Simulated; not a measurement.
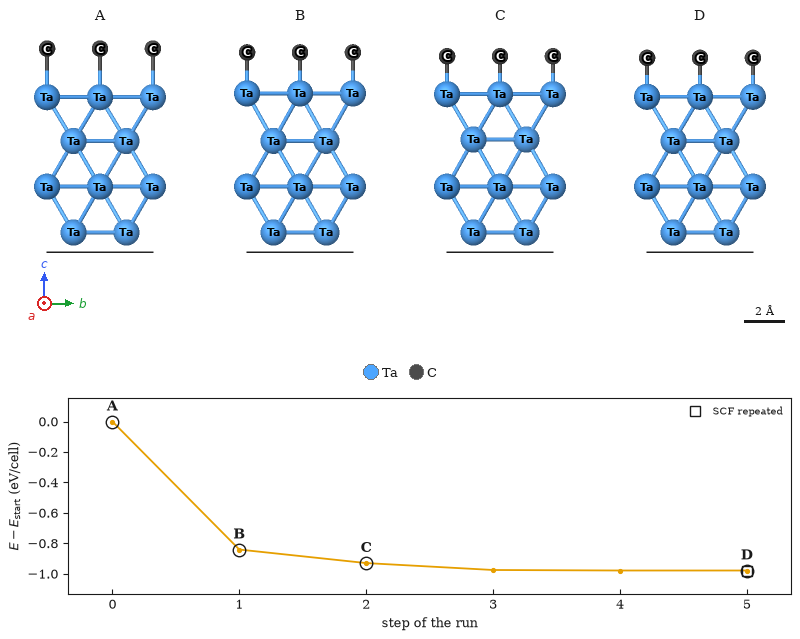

Frames of a constrained relaxation of a slab of composition Ta4C (cut from the Im-3m phase), marked on the history of the run. A ball-and-stick model of the 2 × 2 repeat of the cell, outlined in the plane, without the vacuum, seen along the a axis.

Case: C put at a top Ta site. The slab is the (1 1 0) face of Ta with C on it. 2 atoms are held fixed.

These are results of DFT PBEsol, scalar-relativistic, plane waves, PAW, not measurements.

The input:
```yaml
crystal:
  lattice:
    - [2.8410132457, 0.0, 0.0]
    - [-0.9470044152, 2.6785329753, 0.0]
    - [0.0, 0.0, 25.9590328043]
  atoms:
    - { symbol: Ta, position: [0.5, 0.5, 0.3274390099] }
    - { symbol: Ta, position: [0.0, 0.0, 0.416798179] }
    - { symbol: Ta, position: [0.5, 0.5, 0.505847021] }
    - { symbol: Ta, position: [0.0, 0.0, 0.5912936051] }
    - { symbol: C, position: [0.0, 0.0, 0.6860583068] }
basis:
  ecutwfc: 420
kpoints:
  mp_grid: { grid: [11, 11, 1] }
hamiltonian:
  xc: pbesol
scf:
  occupations: { method: gaussian, width: 0.1 }
output:
  forces: true
  eigenvalues: true
  write_density: true
  write_potential: true
  elf: true
  volumetric_format: npy
relax:
  adjacent_minimum: "off"
  f_tol: 0.03
  max_steps: 70
  constraints: [{ sites: [0, 1] }]
efield:
  axis: 3
  dipole_correction: true
  ramp_width: 0.04
```

Run as
```bash
dft run input.yaml --threads 1 --pin off --max-ram 2560MiB --backend cpu --events-out ev --progress --plain --runs-dir out
```

Describe the path.

The atom that moves furthest is C5 (0.47 Å along the normal (−c)). Largest moves by element: C 0.47 Å, Ta 0.02 Å. The cell doesn't change. Some distances before and after: Ta4–C5 2.460 → 1.969 Å, Ta3–Ta4 2.759 → 2.775 Å, Ta3–Ta4 (another image) 3.210 → 3.223 Å. Over 4 accepted moves (5 points after the start) the energy falls by 0.978 eV per cell of the calculation. Largest force component left free by the constraints: 3 eV/Å at the start, 0.0075 eV/Å at the end. 1 step only repeated the SCF at the same geometry. From step 0 to 1: Ta and C atoms move most (0.19 Å), energy −0.841 eV per cell of the calculation. From step 1 to 2: C5 moves most (0.19 Å), energy −88.8 meV per cell of the calculation. From step 2 to 5: Ta4 moves most (0.13 Å), energy −48.8 meV per cell of the calculation.

```csv
step,"E − E(0), meV/atom","largest force component, eV/Å",note
0,0.00,2.9733,
1,-168.10,1.2558,
2,-185.86,1.3925,
3,-194.94,0.2572,
4,-195.61,0.0074,
5,-195.61,0.0075,"same geometry, SCF repeated"
```

Limits of the set-up: the periodic images lie only 2.8 Å apart, so the values are limited by the cell's size.

Time and hardware: the PBEsol relaxation behind this (5 atoms in its input) needed 77 s on one thread of Intel Xeon 6975P-C (Granite Rapids), with a peak memory of 0.56 GiB. The host was shared, and the program was a development build.
